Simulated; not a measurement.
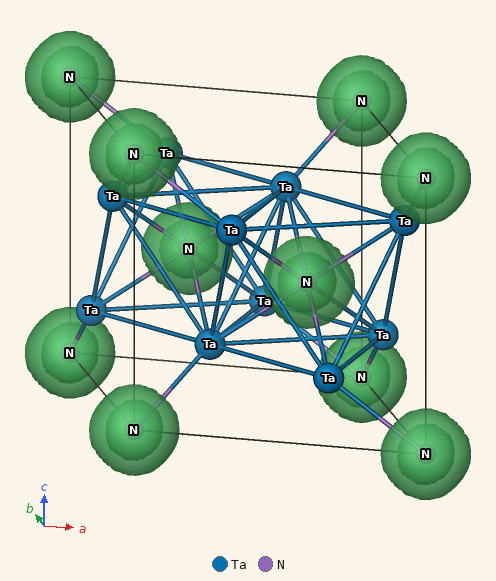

Figure. Ta₂N. Isosurface of the ELF at 0.75 (green), seen slightly off an axis. Core shells and regions of very low density are left out. Sticks mark near contacts.

Space group P-31m; a cell that goes back to a database of computed crystals (as listed there, or changed since), not necessarily the ambient phase; computed pressure about 4 GPa in this cell; computed without spin polarisation.

Method: DFT r2SCAN, scalar-relativistic, plane waves, PAW.

In a PAW calculation such maps are meaningful between the atoms, not at the nuclei.

> What do the ELF domains correspond to?

At this value the surface marks out three regions wrapped around N (the valence shell of each), counted in one cell of 9 atoms. Any copies at cell faces, edges or corners count once. Profiles from the grid: Ta–N (2.13 Å): the ELF peaks at about 0.80 in the valence shell of N, 0.6 Å from its nucleus, and drops to about 0.20 between the two atoms: no shared electron pair shows on this line. Ta–Ta (2.99 Å): the ELF is about 0.40 at the midpoint.

> Metal or insulator at this level of theory?

It has no gap at the Fermi level in this calculation; for some compounds with open d or f shells that is a failure of the functional, or of the magnetic order tried, and not a property.

Time and hardware: the run behind this (9 atoms in its input) took 4.6 min of wall time on 2 threads of Arm Neoverse V1, with a peak memory of 1.2 GiB. Command: `dft run input.yaml --threads 2 --pin off --max-ram 5120MiB --backend cpu --events-out ev --progress --plain --runs-dir out`. The host was shared with other jobs. The program was a development build.
